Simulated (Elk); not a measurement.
**Si: 7 runs along one coordinate**

System: Si (I4/mmm, 1 atom in the cell).
Method: Kohn-Sham DFT of a periodic cell, PBEsol, APW+lo converged, no spin polarisation (Elk 11.2.3 (patched build)).

The 7 runs differ only in the geometry, by an even scaling of the cell at fixed fractional positions. The structure derives from a Materials Project entry.

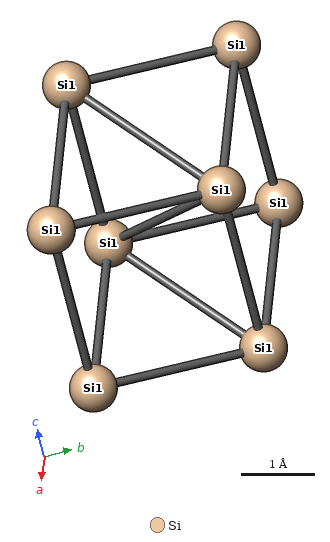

Figure 1. The structure of run 4 (ball-and-stick view of the cell of the calculation, seen at an oblique angle; atoms are numbered from 1 in the order of the input). An atom can appear more than once, as a periodic image.

## Input file (elk.in) of run 4
```
tasks
  0

xctype
  22

rgkmax
  10.0

gmaxvr
  20.0

lmaxapw
  10

lmaxo
  10

nrmtscf
  1.5

nxlo
  2

lorbcnd
  .true.

nempty
  8

epspot
  1e-06

epsengy
  1e-05

maxscl
  120

stype
  3

swidth
  0.001837466

tforce
  .true.

sppath
  './'

avec
  -3.07442364576 3.07442364576 2.49506181067
  3.07442364576 -3.07442364576 2.49506181067
  3.07442364576 3.07442364576 -2.49506181067

atoms
  1
  'Si.in'
  1
  0.0000000000 0.0000000000 0.0000000000   0.000 0.000 0.000

ngridk
  13 13 13
```

## Species file Si.in of run 4
```
 'Si'                                       : spsymb
 'silicon'                                  : spname
  -14.0000                                  : spzn
   51196.73458                              : spmass
  0.534522E-06    2.2000    46.0261    400    : rminsp, rmt, rmaxsp, nrmt
   7                                        : nstsp
   1   0   1   2.00000  T                   : nsp, lsp, ksp, occsp, spcore
   2   0   1   2.00000  T
   2   1   1   2.00000  T
   2   1   2   4.00000  T
   3   0   1   2.00000  F
   3   1   1   1.00000  F
   3   1   2   1.00000  F
   1                                        : apword
    0.1500   0  F                           : apwe0, apwdm, apwve
   0                                        : nlx
  3    : nlorb
   0   2                                    : lorbl, lorbord
    0.1500   0  F                           : lorbe0, lorbdm, lorbve
    0.1500   1  F
   1   2                                    : lorbl, lorbord
    0.1500   0  F                           : lorbe0, lorbdm, lorbve
    0.1500   1  F
   2   2
    0.3000   0  F
    0.3000   1  F
```

Command:
```bash
OMP_NUM_THREADS=2 elk
```

Run 6 differs from it as follows:
```diff
-  -3.07442364576 3.07442364576 2.49506181067
-  3.07442364576 -3.07442364576 2.49506181067
-  3.07442364576 3.07442364576 -2.49506181067
+  -3.11488122795 3.11488122795 2.52789533664
+  3.11488122795 -3.11488122795 2.52789533664
+  3.11488122795 3.11488122795 -2.52789533664
```

## Results, with one run withheld

```csv
run,volume per atom (Å³),"free energy per atom, from the lowest run given (meV)"
1,13.140,23.35
2,13.420,11.30
3,13.699,3.65
4,13.979,0.01
5,14.258,0.00
6,14.538,?
7,14.818,9.08
```

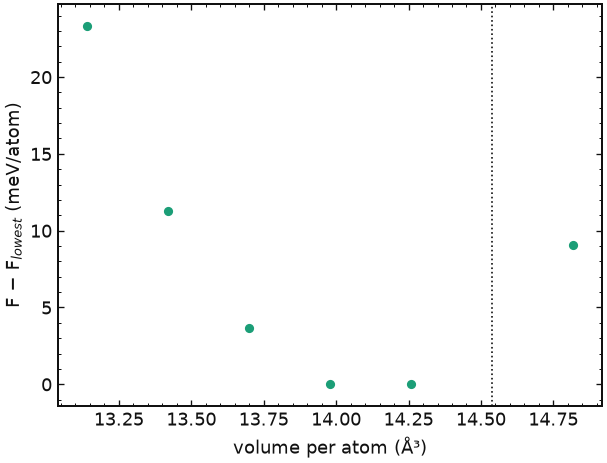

Figure 2. Free energy per atom of the runs given; the dotted line marks run 6.

Estimate the energy of run 6 from the others.

A cubic polynomial in V^(−2/3) (the Birch–Murnaghan form), fitted to the 6 runs given, misses them by at most 0.03 meV per atom. With x = V^(−2/3) − 0.17325 Å⁻², it reads F = 1.0347 + 1387.6 x + 3.3332e+05 x² + 6.2827e+05 x³ (meV per atom). At run 6 it gives 3.10 meV per atom, and the run itself gives 3.18. The fit has its minimum at 14.122 Å³ per atom, where V d²F/dV² gives 97.3 GPa. Cell shape and fractional positions are held, so this is the stiffness under even scaling; the relaxed bulk modulus wasn't computed.

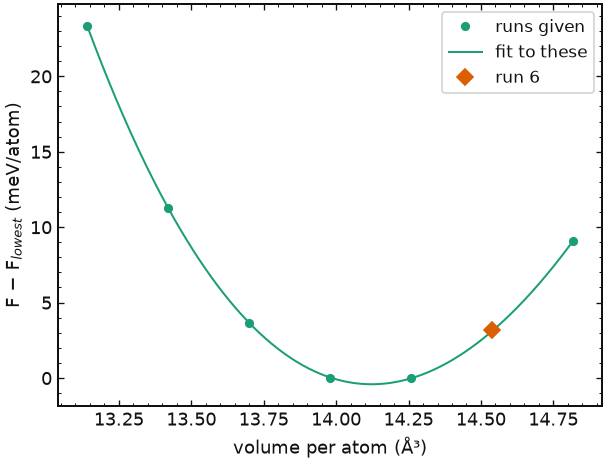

Figure 3. The fit and the withheld run.

## End of the output (run 6)
```
[...]
 exchange                    :     -19.699761317472
 correlation                 :    -0.64785952519783
 electron entropic           :    -0.18489260275842E-03
 total energy                :     -289.49677168329



Charges :
 core                        :    10.00000000
 valence                     :    4.000000000
 interstitial                :    1.829760439
 muffin-tins (core leakage)
  species : 1 (Si)
   atom 1                    :    12.17023956     (  0.1335659131E-02)
 total in muffin-tins        :    12.17023956
 total calculated charge     :    13.99866445
 total charge                :    14.00000000
 error                       :   0.1335546826E-02

┌──────────────────────────────┐
│ Self-consistent loop stopped │
└──────────────────────────────┘

Warning : core states of species 1 leak from the muffin-tin :   0.1335659131E-02

Wrote STATE.OUT

Warning : forces can be off the total's slope at a low rgkmax or by a GGA

Forces :
 species :    1 (Si)
  atom :    1
   Hellmann-Feynman          :     0.00000000    0.00000000    0.00000000
   IBS                       :     0.00000000    0.00000000    0.00000000
   total force               :     0.00000000    0.00000000    0.00000000
   total magnitude           :     0.00000000
```

Warnings of the run: core states of species 1 leak from the muffin-tin; forces can be off the total's slope: 2 to 8 per cent in diamond at rgkmax 7 and under, 4e-4 Ha/bohr in iron by PBE: check them with a larger rgkmax.

Run times: 7 timed runs behind this (PBEsol equation of state) took 29 to 36 s of wall time each (median 31 s), on 2 threads of Arm Neoverse V2. The hosts were shared with other jobs, which can slow a run.
